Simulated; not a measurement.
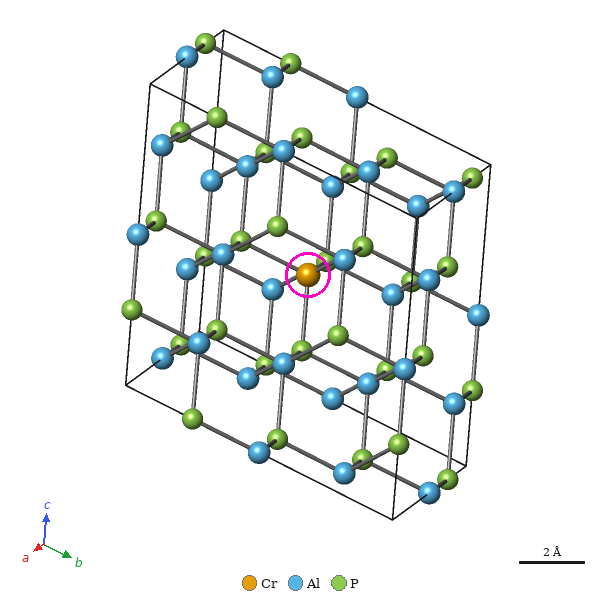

The crystal in a ball-and-stick representation, seen slightly off an axis. Thin lines show the supercell, with boundary atoms drawn in all their periodic places. The host is AlP, in a cell of 32 sites, and the cell carries a charge of -1. A ring marks the defect's site.

Question: Spot the defect.

Answer: Chromium on an aluminium site (a substitutional impurity). It is bonded to four P in a tetrahedral arrangement at about 2.4 Å.

Run with DFT PBE, scalar-relativistic, plane waves, PAW and these settings: a cutoff energy of 420 eV, a 2×2×2 k-point grid, Gaussian smearing of 0.01 eV, collinear spins.

Question: Is the defect magnetic?

Answer: Yes, a net moment of 4.0 μB per cell in this solution.

The atoms were relaxed in the host's cell with DFT PBE, scalar-relativistic, plane waves, PAW.

Time and hardware: the PBE relaxation behind this (32 atoms in its input) took 61 s (wall time) on 4 threads of Arm Neoverse V1, with a peak memory of 1.6 GiB. The machine was shared, so the time is rough. The program was a development build.
